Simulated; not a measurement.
Take the following structure.

```yaml
crystal:
  lattice:
    - [3.75207, 0.00000, 0.00000]
    - [0.00000, 3.75207, 0.00000]
    - [0.00000, 0.00000, 3.75207]
  atoms:
    - { symbol: Ir, position: [0.00000, 0.00000, 0.00000] }
    - { symbol: Ir, position: [0.00000, 0.50000, 0.50000] }
    - { symbol: Ir, position: [0.50000, 0.00000, 0.50000] }
    - { symbol: Ir, position: [0.50000, 0.50000, 0.00000] }
```

What crystal do these data define?

Answer. The element is iridium. It belongs to space group Fm-3m (No. 225) and has a face-centred cubic lattice. The arrangement is known as face-centred cubic (Cu type). The cell holds four atoms. Around each Ir lie twelve Ir in a cuboctahedral arrangement at 2.65 Å. The bonds build a three-dimensional framework.

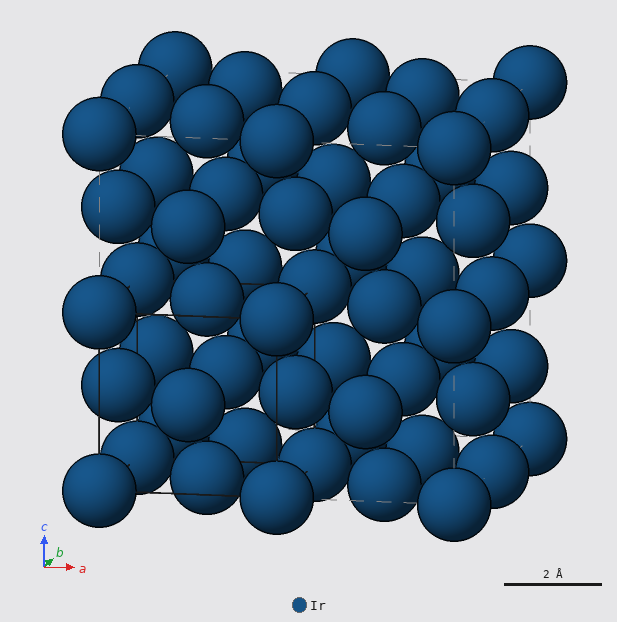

We look at a spheres-only model of the crystal slightly off an axis. The drawing covers 2×2×2 cells, and the solid lines enclose one conventional unit cell.

It goes back to a structure based on an entry of the Crystallography Open Database. The cell was then strained or its atoms displaced on purpose. It was run through an electronic-structure code as a DFT input.

At this level of theory the cell isn't at rest (compressed, at 28 GPa), so its distances can differ from those at equilibrium, the more so the softer the solid.

Cost: a run of the PBEsol single point behind this took 1.5 s (wall time) on one thread of Arm Neoverse V2, with a peak memory of 0.28 GiB. The command was `dft run input.yaml --threads 1 --pin off --max-ram 2560MiB --backend cpu --events-out ev --progress --plain --runs-dir out`. The host was shared, so the time is rough. The program was a development build.
